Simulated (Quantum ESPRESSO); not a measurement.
# MgTl: 7 runs along one coordinate

System: MgTl (2 atoms in the cell).
Method: Kohn-Sham DFT of a periodic cell, PBE, SSSP 1.3 efficiency PBE, no spin polarisation (Quantum ESPRESSO 7.5).

The 7 runs differ only in the geometry, by an even scaling of the cell at fixed fractional positions. The structure derives from an entry of the Crystallography Open Database.

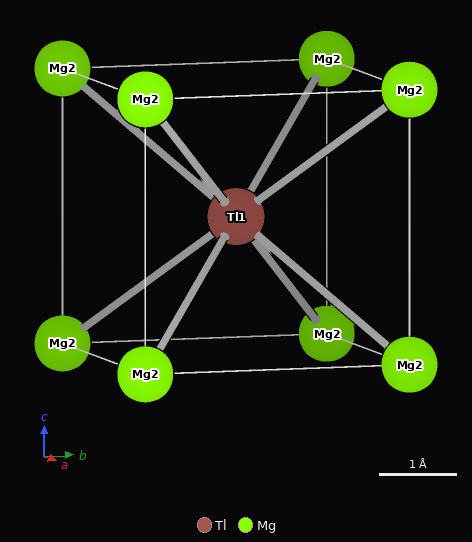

Figure 1. The structure of run 4 (ball-and-stick view of the cell of the calculation, seen slightly off an axis; atoms are numbered from 1 in the order of the input).

### Input of run 4
```
&CONTROL
  calculation = 'scf'
  prefix = 'pwscf'
  outdir = './tmp'
  pseudo_dir = './pseudo'
  tprnfor = .true.
  tstress = .true.
  disk_io = 'low'
/
&SYSTEM
  ibrav = 0
  nat = 2
  ntyp = 2
  ecutwfc = 55
  ecutrho = 440
  nbnd = 13
  occupations = 'smearing'
  smearing = 'fd'
  degauss = 0.00367493
/
&ELECTRONS
  conv_thr = 4d-10
  electron_maxstep = 120
  mixing_beta = 0.5
/
ATOMIC_SPECIES
Tl   204.3800 Tl_pbe_v1.2.uspp.F.UPF
Mg    24.3050 Mg.pbe-n-kjpaw_psl.0.3.0.UPF
CELL_PARAMETERS angstrom
   3.6280000000    0.0000000000    0.0000000000
   0.0000000000    3.6280000000    0.0000000000
   0.0000000000    0.0000000000    3.6280000000
ATOMIC_POSITIONS crystal
Tl     0.5000000000    0.5000000000    0.5000000000
Mg     0.0000000000    0.0000000000    0.0000000000
K_POINTS automatic
7 7 7 0 0 0
```

### File pp_density.in of run 4
```
&INPUTPP
  prefix = 'pwscf'
  outdir = './tmp'
  filplot = 'density.dat'
  plot_num = 0
/
&PLOT
  nfile = 1
  filepp(1) = 'density.dat'
  iflag = 3
  output_format = 6
  fileout = 'density.cube'
/
```

### File pp_potential.in of run 4
```
&INPUTPP
  prefix = 'pwscf'
  outdir = './tmp'
  filplot = 'potential.dat'
  plot_num = 11
/
&PLOT
  nfile = 1
  filepp(1) = 'potential.dat'
  iflag = 3
  output_format = 6
  fileout = 'potential.cube'
/
```

Command:
```bash
OMP_NUM_THREADS=1 pw.x -in pw.in > pw.out
OMP_NUM_THREADS=1 pp.x -in pp_density.in > pp_density.out
OMP_NUM_THREADS=1 pp.x -in pp_potential.in > pp_potential.out
```

Run 5 has the same physical settings and fractional positions; its lattice vectors (Å) are:
```
   3.652027    0.000000    0.000000
   0.000000    3.652027    0.000000
   0.000000    0.000000    3.652027
```

### Results, with one run withheld

| run | volume per atom (Å³) | free energy per atom, from the lowest run given (meV) | pressure (GPa) |
| --- | --- | --- | --- |
| 1 | 22.444 | 25.90 | 4.02 |
| 2 | 22.922 | 14.93 | 2.90 |
| 3 | 23.399 | 7.17 | 1.82 |
| 4 | 23.877 | 2.35 | 0.96 |
| 5 | 24.354 | ? | ? |
| 6 | 24.832 | 0.00 | −0.57 |
| 7 | 25.309 | 1.93 | −1.17 |

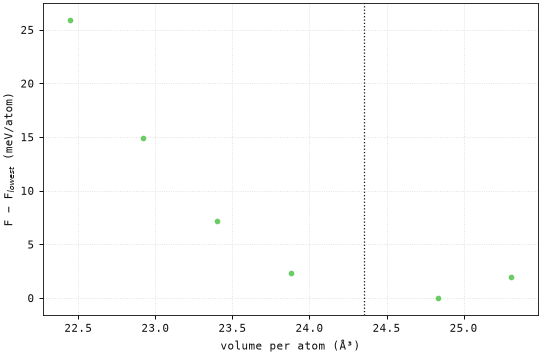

Figure 2. Free energy per atom of the runs given; the dotted line marks run 5.

Estimate the energy of run 5 from the others.

A cubic polynomial in V^(−2/3) (the Birch–Murnaghan form), fitted to the 6 runs given, misses them by at most 0.02 meV per atom. With x = V^(−2/3) − 0.12099 Å⁻², it reads F = 3.2682 + 2555.3 x + 4.7202e+05 x² + 2.6167e+06 x³ (meV per atom). At run 5 it gives 0.05 meV per atom, and the run itself gives 0.02. The slope of the fit gives a pressure −dF/dV of 0.38 GPa there, and the run prints 0.14 GPa. The two needn't agree exactly: the fit is approximate, and the printed stress carries an error of its own. The fit has its minimum at 24.602 Å³ per atom, where V d²F/dV² gives 36.4 GPa: the bulk modulus at this level, since symmetry fixes the shape and the positions.

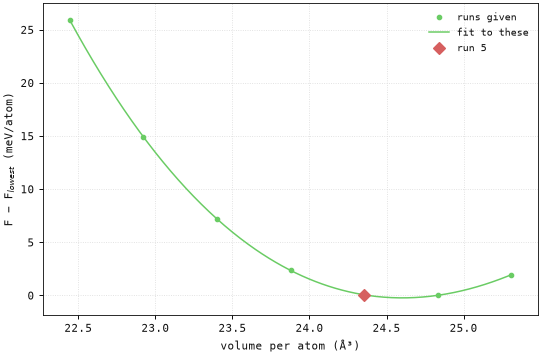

Figure 3. The fit and the withheld run.

### Some lines of the output (run 5)
```
[...]
     number of k points=    20  Fermi-Dirac smearing, width (Ry)=  0.0037
     total energy              =    -178.58731038 Ry
     total energy              =    -178.58794778 Ry
     total energy              =    -178.58819876 Ry
     total energy              =    -178.58836947 Ry
     total energy              =    -178.58837914 Ry
     total energy              =    -178.58837978 Ry
     total energy              =    -178.58838005 Ry
     total energy              =    -178.58838012 Ry
     the Fermi energy is     8.2871 ev
!    total energy              =    -178.58838012 Ry
     The total energy is F=E-TS. E is the sum of the following terms:
     Computing stress (Cartesian axis) and pressure
          total   stress  (Ry/bohr**3)                   (kbar)     P=        1.36
```

Notes on the run: negative rho. Spin–orbit coupling is left out, which matters for Tl.

Run times: 7 timed runs behind this (PBE single point; inputs of 2 atoms) took 12 to 19 s of wall time each (median 19 s), on one thread of Arm Neoverse V1. The hosts were shared with other jobs, which can slow a run.
